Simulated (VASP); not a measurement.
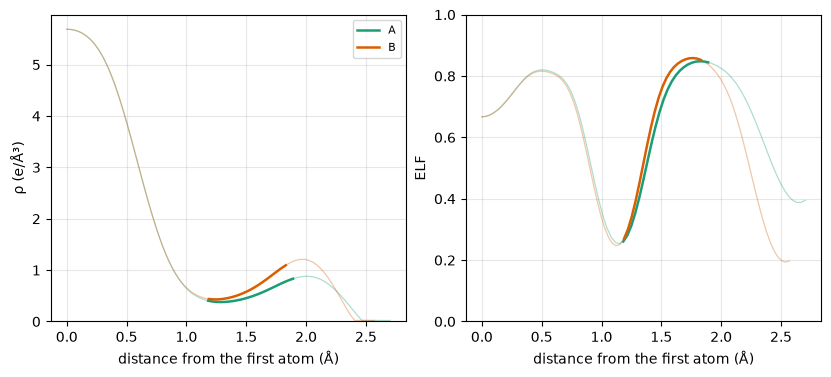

ZrSeS. Valence pseudo-density and electron localisation function along straight lines between neighbouring atoms. Thin, pale parts lie inside the atomic spheres.

Space group P3m1; a structure from a database of computed crystals, not necessarily the ambient phase.

Level of theory: Kohn-Sham DFT of a periodic cell, PBE, VASP PAW PBE potentials, recommended, release 54 (VASP).

The density is the valence pseudo-density of a PAW calculation; it isn't the true density close to the nuclei.

Q: Which curve belongs to which contact (Zr–S and Zr–Se)? The first atom named is at distance zero.

A: Curve A: Zr–Se (2.70 Å): ρ is about 0.39 e/Å³ halfway; the ELF is about 0.45 at the midpoint. Curve B: Zr–S (2.57 Å): the density is about 0.43 e/Å³ at the midpoint; the ELF peaks at about 0.85 in the valence shell of S, 0.8 Å from its nucleus, and is about 0.40 at the midpoint.

Timing: the PBE single point behind this (3 atoms in its input) needed 22 s (wall time) on one MPI rank of Intel Xeon 6975P-C (Granite Rapids). The command was `mpirun -np 1 vasp_std > vasp.out`. The host was shared, so the time is rough.
